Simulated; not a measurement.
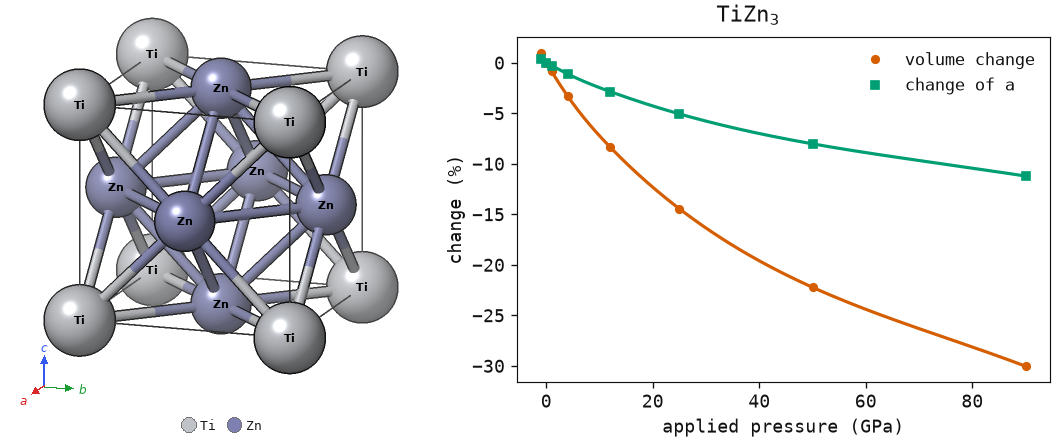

Plotted: volume change and change of a against applied pressure for TiZn₃, space group Pm-3m (No. 221). The conventional cell is drawn beside the plot.

The given structure:
```
CELL_PARAMETERS angstrom
3.87860 0.00000 0.00000
0.00000 3.87860 0.00000
0.00000 0.00000 3.87860
ATOMIC_POSITIONS crystal
Ti 0.00000 0.00000 0.00000
Zn 0.00000 0.50000 0.50000
Zn 0.50000 0.00000 0.50000
Zn 0.50000 0.50000 0.00000
```

Method: volume, enthalpy and cell of a crystal along a series of hydrostatic pressures at zero temperature, keeping its symmetry; changes are against the given cell; the k mesh follows the cell and the gap; plane waves with PAW datasets, Γ-centred k mesh. Level: r2SCAN, no spin polarisation.

- wave cutoff: 500 eV
- occupations: Gaussian
- k mesh at zero pressure: 10×10×10
- smearing width at zero pressure: 0.1 eV

The change of b equals the change of a; the change of c equals the change of a.

Q: Read off the course of the volume change.

A: It falls from 0.97 % at applied pressure −1 GPa to −30.05 % at 90 GPa.

Q: Read off the course of the change of a.

A: It falls from 0.32 % at applied pressure −1 GPa to −11.23 % at 90 GPa.

Keep in mind: far from the equilibrium volume; no spin polarisation, a magnetic state may lie lower.

The computed values:

```csv
applied pressure (GPa),volume change (%),change of a (%)
-1,0.97,0.32
0,0.00,0.00
1,-0.88,-0.29
4,-3.31,-1.12
12,-8.37,-2.87
25,-14.47,-5.08
50,-22.24,-8.04
90,-30.05,-11.23
```

Time and hardware: 8 timed runs behind this (inputs of 4 atoms) took 32 to 71 s of wall time each (median 54 s), on one thread of Arm Neoverse V1 or Intel Xeon Platinum 8259CL (Skylake/Cascade Lake). Among them: r2SCAN cell relaxation, 64 s. Launch command: `dft run input.yaml --threads 1 --pin off --max-ram 2560MiB --backend cpu --events-out ev --progress --plain --runs-dir out`. The hosts were shared with other jobs. The program was a development build.
